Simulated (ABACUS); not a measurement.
**Geometry relaxation of Zr (part 1 of 2)**

- system: Zr (Im-3m, 1 atom in the cell)
- method: Kohn-Sham DFT of a periodic cell, RPBE, SG15 ONCV 1.2 PBE, no spin polarisation (ABACUS 3.10.1)

The structure derives from an entry of the Crystallography Open Database. It belongs to a series of runs on one base structure; here: functional = RPBE.

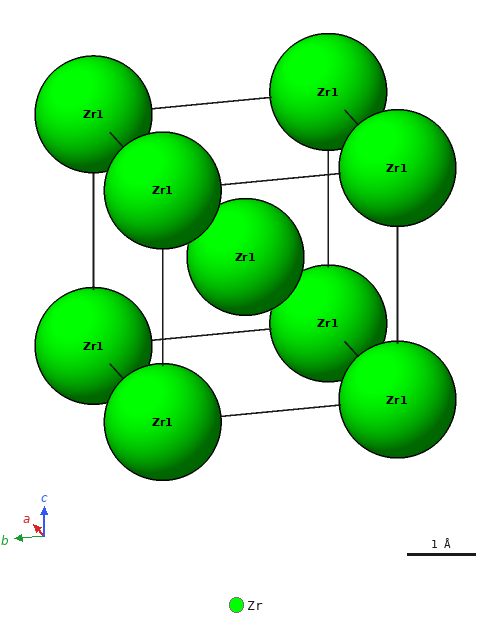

Fig. 1: The structure as given in the input (spheres-only view of the cell 2 times as large as that of the calculation, set on its symmetry axes, seen at an oblique angle; atoms are numbered from 1 in the order of the input). An atom can appear more than once, as a periodic image.

**The input**
```python
"""ABACUS run from a structure file: ASE reads it, the script writes STRU, KPT and INPUT."""
import re
import subprocess
import spglib
from ase import Atoms
from ase.io import read
from ase.units import Bohr

atoms = read("Zr.cif")
cell, frac, numbers = spglib.standardize_cell((atoms.cell[:], atoms.get_scaled_positions(), atoms.numbers), to_primitive=True, symprec=1e-4)
atoms = Atoms(numbers=numbers, cell=cell, scaled_positions=frac, pbc=True)  # the primitive cell
atoms = atoms[(-atoms.numbers).argsort(kind="stable")]  # ABACUS lists atoms element by element
pseudo = {'Zr': 'Zr_ONCV_PBE-1.2.upf'}
orbital = {}
magmoms = None
kmesh = [7, 7, 7]
params = {
    'suffix': 'Zr',
    'calculation': 'cell-relax',
    'basis_type': 'pw',
    'pseudo_dir': './',
    'symmetry': 1,
    'dft_functional': 'GGA_X_RPBE+GGA_C_PBE',
    'ecutwfc': 66,
    'pseudo_rcut': 7,
    'nspin': 1,
    'nbands': 10,
    'ks_solver': 'dav',
    'smearing_method': 'fd',
    'smearing_sigma': 0.00367493,
    'scf_thr': 1e-08,
    'scf_nmax': 100,
    'mixing_type': 'broyden',
    'mixing_beta': 0.7,
    'cal_force': 1,
    'cal_stress': 1,
    'relax_nmax': 60,
    'force_thr_ev': 0.01,
    'relax_method': 'cg',
    'out_stru': 1,
    'stress_thr': 0.5,
    'kpar': 4,
}

symbols = atoms.get_chemical_symbols()
elements = list(dict.fromkeys(symbols))
lines = ["ATOMIC_SPECIES"] + [f"{e} {atoms.get_masses()[symbols.index(e)]:.4f} {pseudo[e]}" for e in elements]
if orbital:
    lines += ["", "NUMERICAL_ORBITAL"] + [orbital[e] for e in elements]
lines += ["", "LATTICE_CONSTANT", f"{1 / Bohr:.10f}", "", "LATTICE_VECTORS"]
lines += [" ".join(f"{x:.10f}" for x in v) for v in atoms.cell]
lines += ["", "ATOMIC_POSITIONS", "Direct"]
for e in elements:
    lines += ["", e, "0.0", str(symbols.count(e))]
    for i, p in enumerate(atoms.get_scaled_positions(wrap=False)):
        if symbols[i] == e:
            mag = "" if magmoms is None else " mag " + " ".join(str(x) for x in (magmoms[i] if isinstance(magmoms[i], list) else [magmoms[i]]))
            lines.append(" ".join(f"{x:.10f}" for x in p) + " 1 1 1" + mag)
open("STRU", "w").write("\n".join(lines) + "\n")
open("KPT", "w").write("K_POINTS\n0\nGamma\n%d %d %d 0 0 0\n" % tuple(kmesh))
open("INPUT", "w").write("INPUT_PARAMETERS\n" + "".join(f"{k:<20s}{v}\n" for k, v in params.items()))

done = subprocess.run(['mpirun', '-np', '4', 'abacus'])
if done.returncode:
    raise SystemExit(done.returncode)
log = open("OUT.Zr/running_cell-relax.log").read()
print("final energy (eV):", re.findall(r"FINAL_ETOT_IS (\S+)", log))
```

**File Zr.cif**
```
data_Zr
_cell_length_a 3.62000000
_cell_length_b 3.62000000
_cell_length_c 3.62000000
_cell_angle_alpha 90.00000000
_cell_angle_beta 90.00000000
_cell_angle_gamma 90.00000000
_space_group_name_H-M_alt 'Im-3m'
_space_group_name_Hall '-I 4 2 3'
_space_group_IT_number 229
loop_
_space_group_symop_operation_xyz
'x,y,z'
'-x,-y,-z'
'-y,x,z'
'y,-x,-z'
'-x,-y,z'
'x,y,-z'
'y,-x,z'
'-y,x,-z'
'x,-y,-z'
'-x,y,z'
'-y,-x,-z'
'y,x,z'
'-x,y,-z'
'x,-y,z'
'y,x,-z'
'-y,-x,z'
'z,x,y'
'-z,-x,-y'
'z,-y,x'
'-z,y,-x'
'z,-x,-y'
'-z,x,y'
'z,y,-x'
'-z,-y,x'
'-z,x,-y'
'z,-x,y'
'-z,-y,-x'
'z,y,x'
'-z,-x,y'
'z,x,-y'
'-z,y,x'
'z,-y,-x'
'y,z,x'
'-y,-z,-x'
'x,z,-y'
'-x,-z,y'
'-y,z,-x'
'y,-z,x'
'-x,z,y'
'x,-z,-y'
'-y,-z,x'
'y,z,-x'
'-x,-z,-y'
'x,z,y'
'y,-z,-x'
'-y,z,x'
'x,-z,y'
'-x,z,-y'
'x+1/2,y+1/2,z+1/2'
'-x+1/2,-y+1/2,-z+1/2'
'-y+1/2,x+1/2,z+1/2'
'y+1/2,-x+1/2,-z+1/2'
'-x+1/2,-y+1/2,z+1/2'
'x+1/2,y+1/2,-z+1/2'
'y+1/2,-x+1/2,z+1/2'
'-y+1/2,x+1/2,-z+1/2'
'x+1/2,-y+1/2,-z+1/2'
'-x+1/2,y+1/2,z+1/2'
'-y+1/2,-x+1/2,-z+1/2'
'y+1/2,x+1/2,z+1/2'
'-x+1/2,y+1/2,-z+1/2'
'x+1/2,-y+1/2,z+1/2'
'y+1/2,x+1/2,-z+1/2'
'-y+1/2,-x+1/2,z+1/2'
'z+1/2,x+1/2,y+1/2'
'-z+1/2,-x+1/2,-y+1/2'
'z+1/2,-y+1/2,x+1/2'
'-z+1/2,y+1/2,-x+1/2'
'z+1/2,-x+1/2,-y+1/2'
'-z+1/2,x+1/2,y+1/2'
'z+1/2,y+1/2,-x+1/2'
'-z+1/2,-y+1/2,x+1/2'
'-z+1/2,x+1/2,-y+1/2'
'z+1/2,-x+1/2,y+1/2'
'-z+1/2,-y+1/2,-x+1/2'
'z+1/2,y+1/2,x+1/2'
'-z+1/2,-x+1/2,y+1/2'
'z+1/2,x+1/2,-y+1/2'
'-z+1/2,y+1/2,x+1/2'
'z+1/2,-y+1/2,-x+1/2'
'y+1/2,z+1/2,x+1/2'
'-y+1/2,-z+1/2,-x+1/2'
'x+1/2,z+1/2,-y+1/2'
'-x+1/2,-z+1/2,y+1/2'
'-y+1/2,z+1/2,-x+1/2'
'y+1/2,-z+1/2,x+1/2'
'-x+1/2,z+1/2,y+1/2'
'x+1/2,-z+1/2,-y+1/2'
'-y+1/2,-z+1/2,x+1/2'
'y+1/2,z+1/2,-x+1/2'
'-x+1/2,-z+1/2,-y+1/2'
'x+1/2,z+1/2,y+1/2'
'y+1/2,-z+1/2,-x+1/2'
'-y+1/2,z+1/2,x+1/2'
'x+1/2,-z+1/2,y+1/2'
'-x+1/2,z+1/2,-y+1/2'
loop_
_atom_site_label
_atom_site_type_symbol
_atom_site_symmetry_multiplicity
_atom_site_Wyckoff_symbol
_atom_site_fract_x
_atom_site_fract_y
_atom_site_fract_z
_atom_site_occupancy
Zr1 Zr 2 a 0.0000000000 0.0000000000 0.0000000000 1
```

**File INPUT**
```
INPUT_PARAMETERS
suffix              Zr
calculation         cell-relax
basis_type          pw
pseudo_dir          ./
symmetry            1
dft_functional      GGA_X_RPBE+GGA_C_PBE
ecutwfc             66
pseudo_rcut         7
nspin               1
nbands              10
ks_solver           dav
smearing_method     fd
smearing_sigma      0.00367493
scf_thr             1e-08
scf_nmax            100
mixing_type         broyden
mixing_beta         0.7
cal_force           1
cal_stress          1
relax_nmax          60
force_thr_ev        0.01
relax_method        cg
out_stru            1
stress_thr          0.5
kpar                4
```

**File STRU**
```
ATOMIC_SPECIES
Zr 91.2240 Zr_ONCV_PBE-1.2.upf

LATTICE_CONSTANT
1.8897261258

LATTICE_VECTORS
-1.8100000000 1.8100000000 1.8100000000
1.8100000000 -1.8100000000 1.8100000000
1.8100000000 1.8100000000 -1.8100000000

ATOMIC_POSITIONS
Direct

Zr
0.0
1
-0.0000000000 0.0000000000 0.0000000000 1 1 1
```

**File KPT**
```
K_POINTS
0
Gamma
7 7 7 0 0 0
```

Run on 4 threads of Intel Xeon @ 2.90GHz (Ice Lake), 176 GiB of memory available, shared host.

Command:
```bash
OMP_NUM_THREADS=1 python run_abacus.py > log
```

**What the program printed**
```
ABACUS v3.10.1

               Atomic-orbital Based Ab-initio Computation at UStc

 ------------------------------------------------------------------------------------

 READING GENERAL INFORMATION
                           global_out_dir = OUT.Zr/
                           global_in_card = INPUT
                               pseudo_dir = ./
                              orbital_dir =
                                    DSIZE = 4
                                    GSIZE = 1

 READING UNITCELL INFORMATION
                                    ntype = 1
                  lattice constant (Bohr) = 1.88973
              lattice constant (Angstrom) = 1

 READING ATOM TYPE 1
                               atom label = Zr
                      L=0, number of zeta = 1
                      L=1, number of zeta = 1
                      L=2, number of zeta = 1
             number of atom for this type = 1

                        TOTAL ATOM NUMBER = 1
DIRECT COORDINATES
    atom                   x                   y                   z     mag                  vx                  vy                  vz
taud_Zr1            0.0000000000        0.0000000000        0.0000000000  0.0000        0.0000000000        0.0000000000        0.0000000000

                          Volume (Bohr^3) = 160.064
                             Volume (A^3) = 23.7189

 Lattice vectors: (Cartesian coordinate: in unit of a_0)
                -1.81               +1.81               +1.81
                +1.81               -1.81               +1.81
                +1.81               +1.81               -1.81
 Reciprocal vectors: (Cartesian coordinate: in unit of 2 pi/a_0)
                   +0           +0.276243           +0.276243
            +0.276243                  +0           +0.276243
            +0.276243           +0.276243                  +0
 The esolver type has been set to : ksdft_pw

                PAO radial cut off (Bohr) = 7

 Read in pseudopotential file is Zr_ONCV_PBE-1.2.upf
                     pseudopotential type = NC
          exchange-correlation functional = PBE
                 nonlocal core correction = 0
                        valence electrons = 12
                                     lmax = 2
                           number of zeta = 0
                     number of projectors = 6
                           L of projector = 0
                           L of projector = 0
                           L of projector = 1
                           L of projector = 1
                           L of projector = 2
                           L of projector = 2
 XC functional updated to : GGA_X_RPBE+GGA_C_PBE
          exchange-correlation functional = GGA_X_RPBE+GGA_C_PBE
     initial pseudo atomic orbital number = 0

 SETUP THE ELECTRONS NUMBER
            electron number of element Zr = 12
      total electron number of element Zr = 12
            AUTOSET number of electrons:  = 12
                           occupied bands = 6
                                   NBANDS = 10
                                   NLOCAL = 9

%%%%%%%%%%%%%%%%%%%%%%%%%%%%%%%%%%%%%%%%%%%%%%%%%%%%%%%%%%%%%%%%%%%%%%%%%%%%%%%%%%%%%%%%%%%%%%%%%%%%%%%%%%
 Warning: the number of valence electrons in pseudopotential > 4 for Zr: [Kr] 4d2 5s2
 Pseudopotentials with additional electrons can yield (more) accurate outcomes, but may be less efficient.
 If you're confident that your chosen pseudopotential is appropriate, you can safely ignore this warning.
%%%%%%%%%%%%%%%%%%%%%%%%%%%%%%%%%%%%%%%%%%%%%%%%%%%%%%%%%%%%%%%%%%%%%%%%%%%%%%%%%%%%%%%%%%%%%%%%%%%%%%%%%%

 SETUP THE PLANE WAVE BASIS
 energy cutoff for charge/potential (unit:Ry) = 264
            fft grid for charge/potential = [ 32, 32, 32 ]
                        fft grid division = [ 1, 1, 1 ]
        big fft grid for charge/potential = [ 32, 32, 32 ]
                                     nbxx = 32768
                                     nrxx = 32768

 SETUP PLANE WAVES FOR CHARGE/POTENTIAL
                    number of plane waves = 11537
                         number of sticks = 693

 PARALLEL PW FOR CHARGE/POTENTIAL
     PROC   COLUMNS(POT)             PW
        1            693          11537
 --------------- sum -------------------
        1            693          11537
                            number of |g| = 146
                                  max |g| = 23.8088
                                  min |g| = 0

----------- Double Check Mixing Parameters Begin ------------
mixing_type: broyden
mixing_beta: 0.7
mixing_gg0: 1
mixing_gg0_min: 0.1
mixing_ndim: 8
----------- Double Check Mixing Parameters End ------------

 LATTICE VECTORS: (CARTESIAN COORDINATE: IN UNIT OF A0)
                -1.81               +1.81               +1.81
                +1.81               -1.81               +1.81
                +1.81               +1.81               -1.81
                       right hand lattice = 1
                                   NORM_A = 3.13501
                                   NORM_B = 3.13501
                                   NORM_C = 3.13501
                           ALPHA (DEGREE) = 109.471
                           BETA  (DEGREE) = 109.471
                           GAMMA (DEGREE) = 109.471

 The lattice vectors have been changed (STRU_SIMPLE.cif)

(for optimal symmetric configuration:)
                             BRAVAIS TYPE = 2
                     BRAVAIS LATTICE NAME = 02. Cubic I (body-centered)
                                    ibrav = 2
                                    IBRAV = 2
                                  BRAVAIS = BODY CENTERED CUBIC
                       LATTICE CONSTANT A = 3.62
Original cell was already a primitive cell.
                        ROTATION MATRICES = 48
              PURE POINT GROUP OPERATIONS = 48
                   SPACE GROUP OPERATIONS = 48
                              POINT GROUP = O_h
               POINT GROUP IN SPACE GROUP = O_h

 SETUP K-POINTS
                                    nspin = 1
                   Input type of k points = Monkhorst-Pack(Gamma)
                                   nkstot = 343
                       right hand lattice = 1
(for reciprocal lattice: )
                             BRAVAIS TYPE = 3
                     BRAVAIS LATTICE NAME = 03. Cubic F (face-centered)
                                    ibrav = 3
                       right hand lattice = 1
(for k-lattice: )
                             BRAVAIS TYPE = 3
                     BRAVAIS LATTICE NAME = 03. Cubic F (face-centered)
                                    ibrav = 3
                       right hand lattice = 1
                        ROTATION MATRICES = 48
                               nkstot_ibz = 20
K-POINTS REDUCTION ACCORDING TO SYMMETRY
     IBZ    DIRECT_X    DIRECT_Y    DIRECT_Z  WEIGHT  ibz2bz
       1  0.00000000  0.00000000  0.00000000  0.0029       0
       2 -0.14285714  0.14285714  0.00000000  0.0350       1
       3 -0.28571429  0.28571429  0.00000000  0.0350       2
       4 -0.42857143  0.42857143  0.00000000  0.0350       3
       5 -0.14285714 -0.14285714  0.28571429  0.0700       8
       6 -0.14285714 -0.28571429  0.42857143  0.1399       9
       7  0.42857143  0.42857143  0.14285714  0.0700      10
       8  0.42857143  0.28571429  0.28571429  0.0700      16
       9 -0.14285714 -0.14285714  0.42857143  0.0233      57
      10  0.42857143  0.28571429  0.14285714  0.0700      58
      11 -0.14285714  0.14285714  0.14285714  0.0175      62
      12  0.28571429  0.28571429  0.28571429  0.0233      65
      13  0.28571429  0.14285714 -0.28571429  0.0700      68
      14 -0.42857143  0.42857143  0.14285714  0.0700      74
      15 -0.42857143  0.28571429  0.28571429  0.0700      75
      16  0.42857143  0.28571429  0.42857143  0.0700      81
      17  0.28571429  0.28571429 -0.28571429  0.0175     117
      18 -0.42857143  0.42857143  0.28571429  0.0700     123
      19  0.42857143  0.42857143  0.42857143  0.0233     130
      20 -0.42857143  0.42857143  0.42857143  0.0175     172

                               nkstot now = 20
[... K-POINTS DIRECT COORDINATES: 20 rows ...]

           k-point number in this process = 5
       minimum distributed K point number = 5
[... stars of the k points ...]

[... K-POINTS CARTESIAN COORDINATES: 5 rows ...]

[... K-POINTS DIRECT COORDINATES: 5 rows ...]

 SETUP PLANE WAVES FOR WAVE FUNCTIONS
     energy cutoff for wavefunc (unit:Ry) = 66
              fft grid for wave functions = [ 32, 32, 32 ]
                    number of plane waves = 1745
                         number of sticks = 201

 PARALLEL PW FOR WAVE FUNCTIONS
     PROC   COLUMNS(POT)             PW
        1            201           1745
 --------------- sum -------------------
        1            201           1745

 SETUP NONLOCAL PSEUDOPOTENTIALS IN PLANE WAVE BASIS
 Zr non-local projectors:
 projector 1 L=0
 projector 2 L=0
 projector 3 L=1
 projector 4 L=1
 projector 5 L=2
 projector 6 L=2
      TOTAL NUMBER OF NONLOCAL PROJECTORS = 18

 Init Non-Local PseudoPotential table :
 Init Non-Local-Pseudopotential done.

                                     npwx = 1481

 -------------------------------------------
 STEP OF RELAXATION : 1
 -------------------------------------------
                                 init_chg = atomic

 PW ALGORITHM --------------- ION=   1  ELEC=   1--------------------------------
 Notice: Threshold on eigenvalues was too large.
 hsover_error=0.12 > DRHO=0.0391536
 Origin diag ethr = 0.01
 New diag ethr = 0.00032628

 Density error is 0.0368500945443
                          Error Threshold = 0.000326280068213
----------------------------------------------------------
     Energy           Rydberg                 eV
```

Timing: the RPBE cell relaxation behind this took 4.5 s of wall time on 4 MPI ranks of Intel Xeon Platinum 8375C (Ice Lake). The machine was shared with other jobs.
